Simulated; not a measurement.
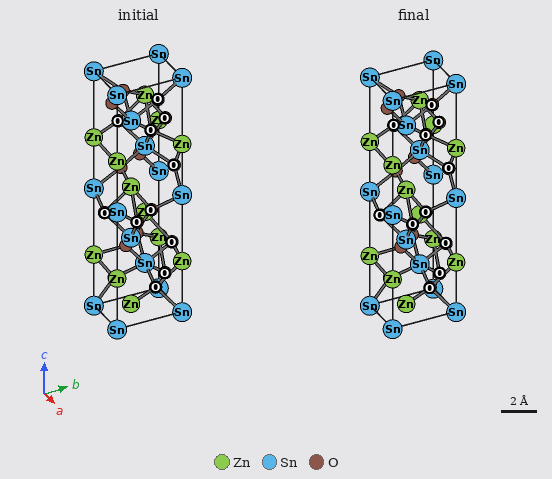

The structure of a crystal of ZnSnO3 (set up in R3c) (coarse preliminary run) before (left) and after (right) a relaxation, at one scale.

Style: ball-and-stick. Shown: the conventional cell (3 times the calculation's cell), slightly off an axis. Lengths and directions refer to the drawn axes.

All numbers below come from DFT LDA, scalar-relativistic, plane waves, PAW.

Input file:
```yaml
crystal:
  lattice:
    - [2.6754450381, 1.5446689129, 4.7414820938]
    - [-2.6754450381, 1.5446689129, 4.7414820938]
    - [0.0, -3.0893378258, 4.7414820938]
  atoms:
    - { symbol: Zn, position: [0.284072, 0.284072, 0.284072] }
    - { symbol: Zn, position: [0.784072, 0.784072, 0.784072] }
    - { symbol: Sn, position: [0.001844, 0.001844, 0.001844] }
    - { symbol: Sn, position: [0.501844, 0.501844, 0.501844] }
    - { symbol: O, position: [0.892769, 0.212808, 0.607106] }
    - { symbol: O, position: [0.607106, 0.892769, 0.212808] }
    - { symbol: O, position: [0.212808, 0.607106, 0.892769] }
    - { symbol: O, position: [0.107106, 0.712808, 0.392769] }
    - { symbol: O, position: [0.712808, 0.392769, 0.107106] }
    - { symbol: O, position: [0.392769, 0.107106, 0.712808] }
basis:
  ecutwfc: 420
kpoints:
  mp_grid: { grid: [6, 6, 6] }
hamiltonian:
  xc: lda
scf:
  occupations: { method: gaussian, width: 0.1 }
output:
  forces: true
  stress: true
  eigenvalues: true
relax:
  adjacent_minimum: "off"
  f_tol: 0.05
  max_steps: 80
  cell: { stress_tol: 0.5 }
```

Run as
```bash
dft run input.yaml --threads 2 --pin off --max-ram 5120MiB --backend cpu --events-out ev --progress --plain --runs-dir out
```

> What changed between the two?

After 4 accepted moves (6 points after the start) the energy has fallen by 34.7 meV per atom. The largest force component goes from 0.094 to 0.039 eV/Å. Pressure: −12.47 GPa at the start and −0.07 GPa at the end. The SCF was repeated twice at an unchanged geometry on a basis and grid sized afresh for the cell, which shifted the energy by 3.9 meV per atom at most. The largest moves relative to the cell, 0.019 Å, are those of O5, O6, O7, O8, O9 and O10. O7 goes roughly along [−2 −1 0]. Largest moves by element: O 0.019 Å, Sn 0.011 Å, Zn 0.004 Å. Cell: a = b 5.351 → 5.226 Å (−2.3 %), c 14.224 → 13.862 Å (−2.5 %). Volume −7.0 %. Near-neighbour distances that change, for instance: Zn1–O10 2.356 → 2.291 Å, Zn1–O5 2.026 → 1.967 Å, Sn3–O10 2.074 → 2.031 Å, Sn3–O5 2.135 → 2.093 Å. The space group stays R3c (No. 161).

Time and hardware: the LDA cell relaxation behind this (10 atoms in its input) took 93 s of wall time on 2 threads of Arm Neoverse V1, with a peak memory of 0.47 GiB. The host was shared, and the program was a development build.
